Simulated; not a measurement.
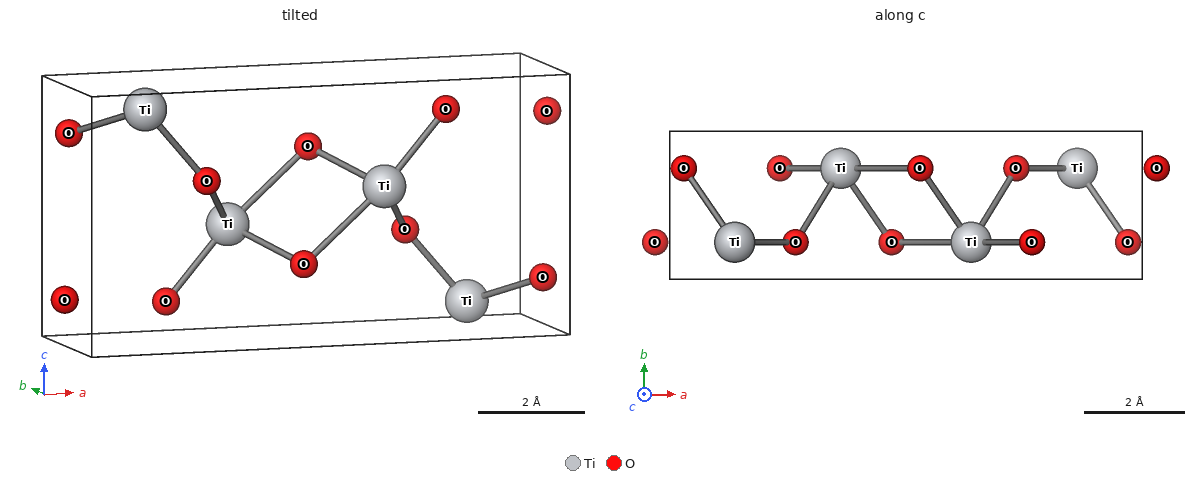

The image is a ball-and-stick drawing of a crystal, viewed slightly off an axis and along the c axis. The edges of the conventional unit cell are marked.

Connected in the drawing: O–Ti up to 2.38 Å (cut-off distances).

Which compound is drawn?

TiO$_{2}$. The cell holds 4 Ti, 8 O, counting shared atoms by their share.

Give the crystal system and centring.

Primitive orthorhombic.

What space-group symmetry does the structure have?

Pnma (No. 62), with Ti on 4c, O on 4c and O on 4c.

What is the topology of the bonding, in broad terms?

The bonds build a three-dimensional framework.

The cell started as a structure as deposited in the Crystallography Open Database. Earlier steps of the study, as a rule a relaxation of our own, may have changed the cell and positions, so they can lie some per cent off the listed ones. It went into a calculation with the program.

The PBE single point behind this (12 atoms in its input) took 14 s on 2 threads of Arm Neoverse V2, with a peak memory of 0.58 GiB. The host was shared, so the time is rough. The program was a development build.
